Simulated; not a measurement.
## Run report: BN, single-point calculation (part 1 of 2)

- system: BN (slab, 36 atoms in the cell)
- method: DFT PBE+D3(BJ), scalar-relativistic, plane waves, PAW, no spin polarisation

The structure derives from an entry of the Crystallography Open Database. It belongs to a series of runs on one base structure; here: the slab at its places in the relaxed adsorbed structure. Figures and captions count atoms from 1; the log counts them from 0 in places.

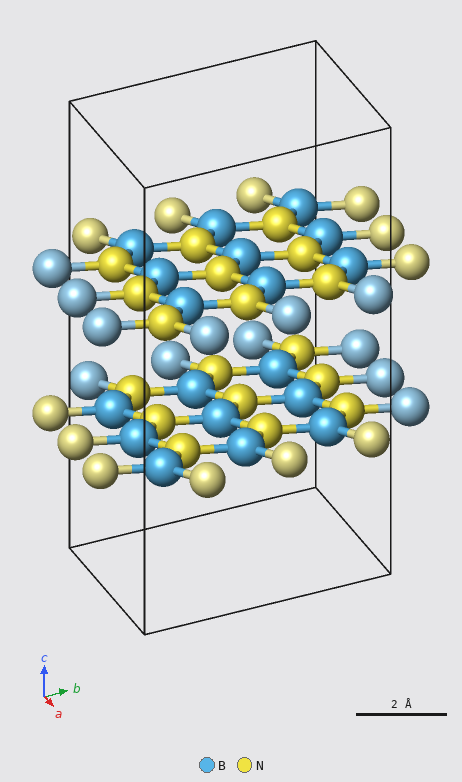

Fig. 1: The structure (ball-and-stick view of the cell of the calculation, with the vacuum cut short, seen slightly off an axis; neighbours outside the cell are drawn fainter). Near neighbours in the crystal (not all of them lie inside the picture): B has 3 N at 1.44 to 1.45 Å; N has 3 B at 1.44 to 1.45 Å.

### Results in brief

```json
{"quantity": "outcome", "value": "converged"}
{"quantity": "electrons treated", "value": "144"}
{"quantity": "free energy", "value": "−9767.3050 eV"}
{"quantity": "vacuum level above the Fermi level, top face", "value": "3.58 eV"}
{"quantity": "vacuum level above the Fermi level, bottom face", "value": "3.57 eV"}
{"quantity": "Fermi energy", "value": "−0.629 eV"}
{"quantity": "gap on the k-point mesh", "value": "4.55 eV"}
{"quantity": "vacuum level above the Fermi level (upper face)", "value": "3.58 eV"}
{"quantity": "largest force (length of the vector)", "value": "0.128 eV/Å"}
{"quantity": "hardware", "value": "4 threads of Arm Neoverse V1, 24 GiB of memory available, shared host"}
{"quantity": "wall time", "value": "31 s (CPU time 2 min)"}
{"quantity": "peak memory", "value": "2.6 GiB"}
```

### Input file
```yaml
crystal:
  lattice:
    - [7.5193142762, 0.0, 0.0]
    - [-3.7596571381, 6.5119171822, 0.0]
    - [0.0, 0.0, 23.8320240696]
  atoms:
    - { symbol: B, position: [0.2222222222, 0.1111111111, 0.3356827761] }
    - { symbol: B, position: [0.2222222222, 0.4444444444, 0.3356827761] }
    - { symbol: B, position: [0.2222222222, 0.7777777778, 0.3356827761] }
    - { symbol: B, position: [0.5555555556, 0.1111111111, 0.3356827761] }
    - { symbol: B, position: [0.5555555556, 0.4444444444, 0.3356827761] }
    - { symbol: B, position: [0.5555555556, 0.7777777778, 0.3356827761] }
    - { symbol: B, position: [0.8888888889, 0.1111111111, 0.3356827761] }
    - { symbol: B, position: [0.8888888889, 0.4444444444, 0.3356827761] }
    - { symbol: B, position: [0.8888888889, 0.7777777778, 0.3356827761] }
    - { symbol: "N", position: [0.1111111111, 0.2222222222, 0.3356827761] }
    - { symbol: "N", position: [0.1111111111, 0.5555555556, 0.3356827761] }
    - { symbol: "N", position: [0.1111111111, 0.8888888889, 0.3356827761] }
    - { symbol: "N", position: [0.4444444444, 0.2222222222, 0.3356827761] }
    - { symbol: "N", position: [0.4444444444, 0.5555555556, 0.3356827761] }
    - { symbol: "N", position: [0.4444444444, 0.8888888889, 0.3356827761] }
    - { symbol: "N", position: [0.7777777778, 0.2222222222, 0.3356827761] }
    - { symbol: "N", position: [0.7777777778, 0.5555555556, 0.3356827761] }
    - { symbol: "N", position: [0.7777777778, 0.8888888889, 0.3356827761] }
    - { symbol: B, position: [0.1151415038, 0.2285995309, 0.4761778609] }
    - { symbol: B, position: [0.1149957086, 0.5615919747, 0.4763234163] }
    - { symbol: B, position: [0.1149373039, 0.894960949, 0.4765802295] }
    - { symbol: B, position: [0.4482667045, 0.2285553324, 0.4764440416] }
    - { symbol: B, position: [0.4481644759, 0.5616490304, 0.4761267124] }
    - { symbol: B, position: [0.4481655954, 0.894841941, 0.476013728] }
    - { symbol: B, position: [0.7816256193, 0.2284679458, 0.476366378] }
    - { symbol: B, position: [0.7814372761, 0.5615444795, 0.4765257383] }
    - { symbol: B, position: [0.7814854612, 0.8949014776, 0.4759474622] }
    - { symbol: "N", position: [0.2260061559, 0.117194872, 0.4766507253] }
    - { symbol: "N", position: [0.2259638439, 0.4504921722, 0.4757373991] }
    - { symbol: "N", position: [0.2260483442, 0.7838897718, 0.4764272218] }
    - { symbol: "N", position: [0.5593336262, 0.1172112451, 0.4765982222] }
    - { symbol: "N", position: [0.5593324513, 0.4505527817, 0.476205587] }
    - { symbol: "N", position: [0.5594301505, 0.7840035048, 0.4756700726] }
    - { symbol: "N", position: [0.8926876865, 0.1172419903, 0.4763479889] }
    - { symbol: "N", position: [0.8927023011, 0.4505778612, 0.4766378959] }
    - { symbol: "N", position: [0.8926544862, 0.7839027495, 0.4766306038] }
basis:
  ecutwfc: 420
kpoints:
  mp_grid: { grid: [3, 3, 1] }
hamiltonian:
  xc: pbe
  dispersion: d3bj
scf:
  occupations: { method: gaussian, width: 0.05 }
output:
  forces: true
  eigenvalues: true
  write_density: true
  volumetric_format: npy
efield:
  axis: 3
  dipole_correction: true
  ramp_width: 0.04
```

Command:
```bash
dft run input.yaml --threads 4 --pin off --max-ram 10240MiB --backend cpu --events-out ev --progress --plain --runs-dir out
```

### What the program printed
```
Engine: dft, aarch64-unknown-linux-gnu
Pseudopotentials: kind: paw
Pseudopotential: B, paw, valence charge 3, recommended cutoff 420 eV (normal), B.paw
Pseudopotential: N, paw, valence charge 5, recommended cutoff 420 eV (normal), N.paw
Functional definition: PBE
  parameter kappa = 0.804
  parameter beta = 0.06672455060314922
  exchange = pbe_x(kappa = kappa, mu = beta*pi^2/3)
  correlation = pbe_c(beta = beta)
Crystal: 36 atoms, lattice volume = 1166.939 Å³
Basis set: ecut = 420 eV, 22867 PW (Γ), exchange–correlation on 108×108×320 points (8 copies of the dense FFT grid, shifted against one another)
Bands: 108, of which v1, the nominal top of the filled ones, is band 72 counted from 1 (71 counted from 0)
Symmetry: 1 space group operations
Space group: P1 (ITA 1), of the structure as read, at distance tolerance 1.1e-4 Å
k-points: 5 of 9 (time reversal used)
Non-local potential: B, projectors of the file, l = 0: 2, l = 1: 2, l = 2: 1
Non-local potential: N, projectors of the file, l = 0: 2, l = 1: 2, l = 2: 1
PAW form: soft (Blöchl's): semilocal exchange-correlation on the pseudo side does not see the compensation charge
PAW one-centre angular grid: B, 110 points (default); XC on 64 Gauss nodes
PAW one-centre angular grid: N, 110 points (default); XC on 64 Gauss nodes
Initial density: superposition of atomic densities (neutral atoms: chi_scale 0, normalization atom), corrected by the library's trained network
Initial wavefunctions: pseudopotential atomic-orbital guess
Functional: x = pbe(κ = 0.804, μ = 0.2195149727645171), c = pbe(β = 0.06672455060314922)
SCF iter   1: F=—  HF=-9767.294318 eV  |F-HF|=—  |Δ(HF+E_count)|=         —  Δρ=1.44e-3  dr2=1.69e-2  ethr=1.77e-3  p=-0.002 e·Å  D=-2.41e-4 V/Å  ΔV_dip=0.01 eV  dr2_dipole=4.38e-7  V_vac-E_F(+/−)=3.33/3.33 eV  ⟨swp⟩=14.2  Hψ=4099  notcnv=0  defer=64
efield: sawtooth ramp at fractional position 0.8862 (placed from the atoms, in the widest stretch of the axis that holds none; the zero of the levels goes with the place), width 0.0400; the density the first Hamiltonian is built on has a dipole p = -0.002 e·Å; the dipole correction subtracts the counter field D = -2.41e-4 V/Å, which shifts the + side's vacuum level by +0.01 eV against the − side's; the planar-averaged density in the ramp window peaks in size at 4.2e-6 e/Å³
preconditioner: auto → Resta (q_TF=auto, 1.925 Å⁻¹)  ε∞=1.8  [insulator: Δε(μ)=4.532 eV  Ē_g=14.215 eV  σ=0.050 eV  W_gap=1.00  n_scr=134 (ndim 8)  ℏωp=13.0 eV  f_vac=0.699  D(μ)=0.00/eV (n_scr^D=0)  ε∞_Penn≈1.8  vacuum switching on, ρ_ref=1.5e-2 e/Å³]
SCF iter   2: F=—  HF=-9767.301308 eV  |F-HF|=—  |Δ(HF+E_count)|=   6.99e-3  Δρ=7.34e-4  dr2=2.45e-3  ethr=1.18e-5  p=-0.002 e·Å  D=-3.46e-4 V/Å  ΔV_dip=0.01 eV  dr2_dipole=5.92e-9  V_vac-E_F(+/−)=3.47/3.47 eV  ⟨swp⟩=3.0  Hψ=1051  notcnv=0  defer=104
SCF iter   3: F=—  HF=-9767.304948 eV  |F-HF|=—  |Δ(HF+E_count)|=   3.64e-3  Δρ=1.67e-4  dr2=1.22e-4  ethr=1.70e-6  p=-0.002 e·Å  D=-3.60e-4 V/Å  ΔV_dip=0.01 eV  dr2_dipole=1.19e-8  V_vac-E_F(+/−)=3.56/3.55 eV  ⟨swp⟩=2.2  Hψ=651  notcnv=0  defer=104
SCF iter   4: F=—  HF=-9767.305244 eV  |F-HF|=—  |Δ(HF+E_count)|=   2.96e-4  Δρ=3.76e-5  dr2=1.17e-5  ethr=8.47e-8  p=-0.002 e·Å  D=-3.87e-4 V/Å  ΔV_dip=0.01 eV  dr2_dipole=4.93e-10  V_vac-E_F(+/−)=3.58/3.57 eV  ⟨swp⟩=2.0  Hψ=757  notcnv=0  defer=104
SCF iter   5: F=—  HF=-9767.305012 eV  |F-HF|=—  |Δ(HF+E_count)|=   2.33e-4  Δρ=1.29e-5  dr2=9.67e-7  ethr=8.11e-9  p=-0.002 e·Å  D=-3.83e-4 V/Å  ΔV_dip=0.01 eV  dr2_dipole=1.97e-11  V_vac-E_F(+/−)=3.58/3.57 eV  ⟨swp⟩=2.0  Hψ=870  notcnv=0  defer=143
SCF iter   6: F=—  HF=-9767.305015 eV  |F-HF|=—  |Δ(HF+E_count)|=   3.21e-6  Δρ=3.66e-6  dr2=1.04e-7  ethr=6.94e-11  p=-0.002 e·Å  D=-3.81e-4 V/Å  ΔV_dip=0.01 eV  dr2_dipole=1.05e-10  V_vac-E_F(+/−)=3.58/3.57 eV  ⟨swp⟩=24.6  Hψ=4233  notcnv=0
SCF iter   7: F=-9767.305015 eV  HF=-9767.305015 eV  |F-HF|=6.68e-8  |Δ(HF+E_count)|=   3.88e-8  Δρ=8.44e-7  dr2=6.32e-9  ethr=6.94e-11  p=-0.002 e·Å  D=-3.83e-4 V/Å  ΔV_dip=0.01 eV  dr2_dipole=2.00e-13  V_vac-E_F(+/−)=3.58/3.57 eV  ⟨swp⟩=10.6  Hψ=2638  notcnv=0
SCF 1 converged in 7 iterations: F = -9767.305015 eV  dr2 = 6.32e-9
  greatest PAW one-centre occupation: 0.797 electrons in one spin orbital (limit 2), on the N atom at site 28 (counted from 0), in its partial waves of l = 0
SCF converged after 7 iterations
Free energy (F): -9767.305015 eV
Harris-Foulkes:  -9767.305015 eV  (|F-HF|=6.68e-8)
Internal energy: -9767.305015 eV  (E = F + TS)
E sigma→0 (E₀):  -9767.305015 eV
Fermi energy:    -0.629146 eV
Dipole field:    D = -0.000383 V/Å  (p = -0.002469 e·Å, saw-weighted, corrected)
Work function:   Φ+ = 3.5824 eV   Φ− = 3.5732 eV
Levels:          The Fermi level and band energies are counted from a zero that moves with the ramp; work functions are not
--- Per-component energies (eV) ---
  E_band       = -1441.871810
  E_kinetic    = 3297.493877
  E_local      = -91543.340903  (includes V_loc(G=0)·N_el)
  E_nonlocal   = 1040.185728
  E_hartree    = 44115.887859
  E_xc         = -1658.347106
  E_vxc        = -2057.169189  (∫ρ·V_xc dr)
  E_paw        = -3722.415022  (= ΣΔE_a)
  E_vpaw       = -410.818642  (= ΣTr[D̂ρ^β])
  E_aug_tail   = 0.001806  (compensation charges beyond the density's cutoff)
  E_efield     = 0.000000  (sawtooth field / dipole correction)
  E_vefield    = -0.000225  (∫n·V_field dr)
  E_ewald      = 38707.029066
  E_disp       = -3.800321  (pairwise vdW)
  E_smearing   = -0.000000  (= −TS)
  E_closure    = 0.000000  (closes the sum)
  Σ components = -9767.305015   (vs F -9767.305015, Δ=0.00e0)
```
